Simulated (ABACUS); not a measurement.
Single-point calculation, with input and output: Ta (part 2 of 2)

Continued. System: Ta (P-1, 1 atom in the cell). Method: Kohn-Sham DFT of a periodic cell, PBE, PseudoDojo NC SR 0.4.1 PBE standard, no spin polarisation (ABACUS 3.10.1); cutoff 789.13 eV, 11×11×11 k-mesh, fermi-dirac of 0.05 eV. The structure derives from an entry of the Crystallography Open Database. It belongs to a series of runs on one base structure; here: cell sheared at random, sigma 0.03, atoms nudged by 0.01 A.

Geometry of the input (Å; fractional positions):
```
-1.7138  1.6638  1.6060
1.6932  -1.6823  1.6038
1.6862  1.6547  -1.6245
Ta 0.0000  0.0000  0.0000
```

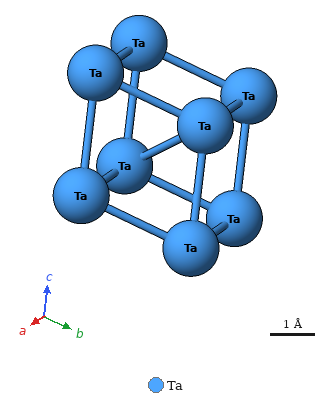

**Figure 1.** The input geometry (ball-and-stick view of the cell of the calculation, seen slightly off an axis). An atom can appear more than once, as a periodic image.

**The program's output, continued**
```
 number of pseudo atomic orbitals for Ta is 4
WARNING: norm of atomic wavefunction # 3 of atomic type Ta is 0.99842, renormalized
WARNING: norm of atomic wavefunction # 4 of atomic type Ta is 0.994991, renormalized

 -------------------------------------------
 SELF-CONSISTENT
 -------------------------------------------
                                 init_chg = atomic

 PW ALGORITHM --------------- ION=   1  ELEC=   1--------------------------------
 Notice: Threshold on eigenvalues was too large.
 hsover_error=0.13 > DRHO=0.0270992
 Origin diag ethr = 0.01
 New diag ethr = 0.000208456

 Density error is 0.0281054439075
                          Error Threshold = 0.000208455689052
----------------------------------------------------------
     Energy           Rydberg                 eV
----------------------------------------------------------
 E_KohnSham     -130.2024941841      -1771.4958147161
 E_Harris       -131.1353402717      -1784.1878368644
 E_Fermi        1.3799278888         18.7748821174
----------------------------------------------------------

 PW ALGORITHM --------------- ION=   1  ELEC=   2--------------------------------

 Density error is 0.0005225093897
                          Error Threshold = 0.000216195722366
----------------------------------------------------------
     Energy           Rydberg                 eV
----------------------------------------------------------
 E_KohnSham     -130.2069127863      -1771.5559328832
 E_Harris       -130.2259075586      -1771.8143700179
 E_Fermi        1.3584501198         18.4826620775
----------------------------------------------------------

 PW ALGORITHM --------------- ION=   1  ELEC=   3--------------------------------

 Density error is 4.9482066161e-05
                          Error Threshold = 4.01930299769e-06
----------------------------------------------------------
     Energy           Rydberg                 eV
----------------------------------------------------------
 E_KohnSham     -130.2069433880      -1771.5563492407
 E_Harris       -130.2182338476      -1771.7099638239
 E_Fermi        1.3580172745         18.4767729159
----------------------------------------------------------

 PW ALGORITHM --------------- ION=   1  ELEC=   4--------------------------------

 Density error is 1.04495480568e-07
                          Error Threshold = 3.80631278161e-07
----------------------------------------------------------
     Energy           Rydberg                 eV
----------------------------------------------------------
 E_KohnSham     -130.2069454702      -1771.5563775700
 E_Harris       -130.2070193955      -1771.5573833756
 E_Fermi        1.3576639160         18.4719652265
----------------------------------------------------------

 PW ALGORITHM --------------- ION=   1  ELEC=   5--------------------------------

 Density error is 8.10986958086e-09
                          Error Threshold = 8.03811388984e-10
----------------------------------------------------------
     Energy           Rydberg                 eV
----------------------------------------------------------
 E_KohnSham     -130.2069456151      -1771.5563795408
 E_KS(sigma->0) -130.2065762455      -1771.5513540105
 E_Harris       -130.2066981617      -1771.5530127650
 E_band         -7.7750069212        -105.7843961180
 E_one_elec     -16.6751939737       -226.8776532976
 E_Hartree      14.6543971235        199.3833016346
 E_xc           -29.6206895534       -403.0101566156
 E_Ewald        -98.5647204724       -1341.0418202017
 E_entropy(-TS) -0.0007387391        -0.0100510606
 E_descf        0.0000000000         0.0000000000
 E_exx          0.0000000000         0.0000000000
 E_Fermi        1.3576694599         18.4720406555
----------------------------------------------------------

 charge density convergence is achieved
 final etot is -1771.5563795 eV
 EFERMI = 18.472040656 eV

 STATE ENERGY(eV) AND OCCUPATIONS    NSPIN == 1
 1/167 kpoint (Cartesian) = 0.0000 0.0000 0.0000 (929 pws)
       1       -48.6635     0.00150263
       2       -14.6077     0.00150263
       3       -14.5872     0.00150263
       4       -14.5300     0.00150263
       5        10.5592     0.00150263
       6        18.8187    1.46407e-06
       7        19.2727    1.66853e-10
       8        19.5851    3.22911e-13
       9        22.0843    6.32808e-35
      10        22.8807    7.65691e-42
      11        32.6108        0.00000

 2/167 kpoint (Cartesian) = 0.00039914 0.027557 0.028484 (924 pws)
       1       -48.6537     0.00300526
       2       -14.6722     0.00300526
       3       -14.6019     0.00300526
       4       -14.5911     0.00300526
       5        10.9378     0.00300526
       6        18.8275    2.45359e-06
       7        19.2871    2.50295e-10
       8        19.5824    6.81669e-13
       9        22.0452    2.76465e-34
      10        22.5413    1.35797e-38
      11        33.2068        0.00000

 3/167 kpoint (Cartesian) = 0.00079827 0.055114 0.056968 (917 pws)
       1       -48.6275     0.00300526
       2       -14.9281     0.00300526
       3       -14.7055     0.00300526
       4       -14.5991     0.00300526
       5        11.9630     0.00300526
       6        18.2667     0.00295658
       7        18.9708    1.39787e-07
       8        20.4656    1.45159e-20
       9        21.9580    1.58283e-33
      10        22.3594    5.16415e-37
      11        33.9610        0.00000

 4/167 kpoint (Cartesian) = 0.0011974 0.082671 0.085452 (908 pws)
       1       -48.5930     0.00300526
       2       -15.2656     0.00300526
       3       -14.8233     0.00300526
       4       -14.6073     0.00300526
       5        13.2373     0.00300526
       6        17.5717     0.00300526
       7        18.4670     0.00157763
       8        22.1491    3.46153e-35
       9        22.2342    6.31104e-36
      10        22.6058    3.73661e-39
      11        33.0576        0.00000

 5/167 kpoint (Cartesian) = 0.0015965 0.11023 0.11394 (902 pws)
       1       -48.5611     0.00300526
       2       -15.5635     0.00300526
       3       -14.9281     0.00300526
       4       -14.6147     0.00300526
       5        14.0109     0.00300526
       6        17.0108     0.00300526
       7        18.8948    6.38840e-07
       8        22.5855    5.60815e-39
       9        23.1183    1.32058e-43
      10        24.2430    2.24890e-53
      11        31.3229        0.00000

 6/167 kpoint (Cartesian) = 0.0019957 0.13778 0.14242 (902 pws)
       1       -48.5420     0.00300526
       2       -15.7351     0.00300526
       3       -14.9892     0.00300526
       4       -14.6192     0.00300526
       5        14.1269     0.00300526
       6        16.7058     0.00300526
       7        20.0700    3.96532e-17
       8        22.6328    2.17673e-39
       9        23.5596    1.94134e-47
      10        26.0767    2.65652e-69
      11        30.1589        0.00000

[... levels at 161 further k points ...]

------------------------------------------------------------------------------------------
 TOTAL-FORCE (eV/Angstrom)
------------------------------------------------------------------------------------------
                       Ta1         0.0000000000         0.0000000000         0.0000000000
------------------------------------------------------------------------------------------

----------------------------------------------------------------
 TOTAL-STRESS (KBAR)
----------------------------------------------------------------
         6.6196503982        14.3476088898        10.8788792392
        14.3476088898        26.0147289793         8.5625628722
        10.8788792392         8.5625628722        59.7382109523
----------------------------------------------------------------
 TOTAL-PRESSURE: 30.790863 KBAR

 --------------------------------------------
 !FINAL_ETOT_IS -1771.5563795407986163 eV
 --------------------------------------------
```

**Standard output**
```
ABACUS v3.10.1

               Atomic-orbital Based Ab-initio Computation at UStc

%%%%%%%%%%%%%%%%%%%%%%%%%%%%%%%%%%%%%%%%%%%%%%%%%%%%%%%%%%%%%%%%%%%%%%%%%%%%%%%%%%%%%%%%%%%%%%%%%%%%%%%%%
 Warning: the number of valence electrons in pseudopotential > 5 for Ta: [Xe] 4f14 5d3 6s2
 Pseudopotentials with additional electrons can yield (more) accurate outcomes, but may be less efficient.
 If you're confident that your chosen pseudopotential is appropriate, you can safely ignore this warning.
%%%%%%%%%%%%%%%%%%%%%%%%%%%%%%%%%%%%%%%%%%%%%%%%%%%%%%%%%%%%%%%%%%%%%%%%%%%%%%%%%%%%%%%%%%%%%%%%%%%%%%%%%

 UNIFORM GRID DIM        : 27 * 27 * 27
 UNIFORM GRID DIM(BIG)   : 27 * 27 * 27
 ---------------------------------------------------------
 Self-consistent calculations for electrons
 ---------------------------------------------------------
 SPIN    KPOINTS         PROCESSORS  THREADS
 1       666             4           4
 ---------------------------------------------------------
 Use plane wave basis
 ---------------------------------------------------------
 ELEMENT NATOM       XC
 Ta      1
 ---------------------------------------------------------
 Initial plane wave basis and FFT box
 ---------------------------------------------------------
 -------------------------------------------
 SELF-CONSISTENT :
 -------------------------------------------
 START CHARGE      : atomic
 ITER       ETOT/eV          EDIFF/eV         DRHO     TIME/s
 DA1     -1.77149581e+03   0.00000000e+00   2.8105e-02   3.46
 DA2     -1.77155593e+03  -6.01181671e-02   5.2251e-04   1.84
 DA3     -1.77155635e+03  -4.16357554e-04   4.9482e-05   1.60
 DA4     -1.77155638e+03  -2.83292579e-05   1.0450e-07   1.55
 DA5     -1.77155638e+03  -1.97082391e-06   8.1099e-09   2.69
----------------------------------------------------------------
 TOTAL-STRESS (KBAR)
----------------------------------------------------------------
         6.6196503982        14.3476088898        10.8788792392
        14.3476088898        26.0147289793         8.5625628722
        10.8788792392         8.5625628722        59.7382109523
----------------------------------------------------------------
 TOTAL-PRESSURE: 30.790863 KBAR
```

**Key numbers**

| quantity | value |
| --- | --- |
| outcome | converged |
| space group (tolerance 0.01 Å) | P-1 (2) |
| electrons treated | 13 |
| free energy | −1771.5564 eV |
| Fermi energy | 18.472 eV |
| gap on the k-point mesh | none (metallic) |
| pressure | 3.08 GPa |
| largest force (length of the vector) | under 0.001 eV/Å |
| wall time | 12 s (CPU time 49 s) |
| peak memory | 0.32 GiB |

Spin–orbit coupling is left out, which matters for Ta.

Hardware used: 4 MPI ranks of Intel Xeon 6975P-C (Granite Rapids). The host was shared with other jobs.
